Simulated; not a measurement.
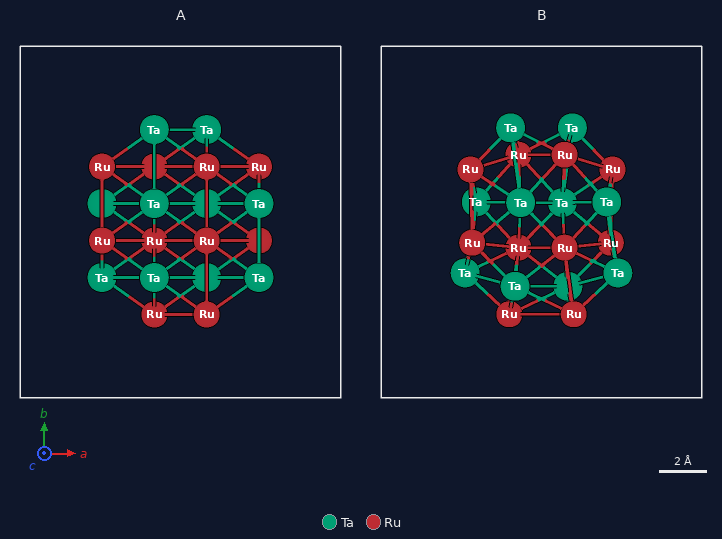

Two geometries of a wire of composition TaRu, drawn at one scale. One is the start of a relaxation, the other its converged end. The picture is a ball-and-stick view of the 2 repeat of the cell, with the vacuum cut short, seen along the c axis.

Level of theory: DFT PBE, scalar-relativistic, plane waves, PAW. Set-up: plane-wave cutoff 420 eV; k-point mesh 1 × 1 × 12; occupations gaussian; smearing width 0.05 eV; no spin polarisation; cell relaxed at fixed a, b, alpha, beta, gamma; force threshold 0.02 eV/Å; at most 45 steps.

> Which one is relaxed?

Structure B is the relaxed one. Case: wire along [1 1 0], 20 atoms a period. The largest moves relative to the centre of the atoms, 0.57 Å, are those of Ta atoms. By element the largest moves are Ta 0.57 Å, Ru 0.53 Å. Along the periodic axis the drawn cell goes c 8.976 → 8.714 Å (−2.9 %). Among the contacts that change: Ru–Ru 3.174 → 3.986 Å, Ta–Ta 3.174 → 3.598 Å, Ta–Ta 3.174 → 2.820 Å, Ru–Ru 3.174 → 3.517 Å. Among the angles between lasting bonds that change: Ru–Ta–Ru 109.5° → 122.2°, Ru–Ta–Ru 70.5° → 76.1°, Ru–Ta–Ru 109.5° → 107.4°. The energy falls by 4.476 eV per cell of the calculation in 18 accepted moves (25 points after the start). The largest force component goes from 3 to 0.011 eV/Å. The line search rejected the trial steps at points 6, 10, 13, 19, 21, 23 of the run, counted from 0. At 1 point the geometry stayed and the basis and grid were re-selected for the new cell (energy shift of 4.1 meV per cell of the calculation at most each time). The run took 14 min on 4 threads of Intel(R) Xeon(R) 6975P-C (Granite Rapids) (shared host), peak memory 4.3 GiB.
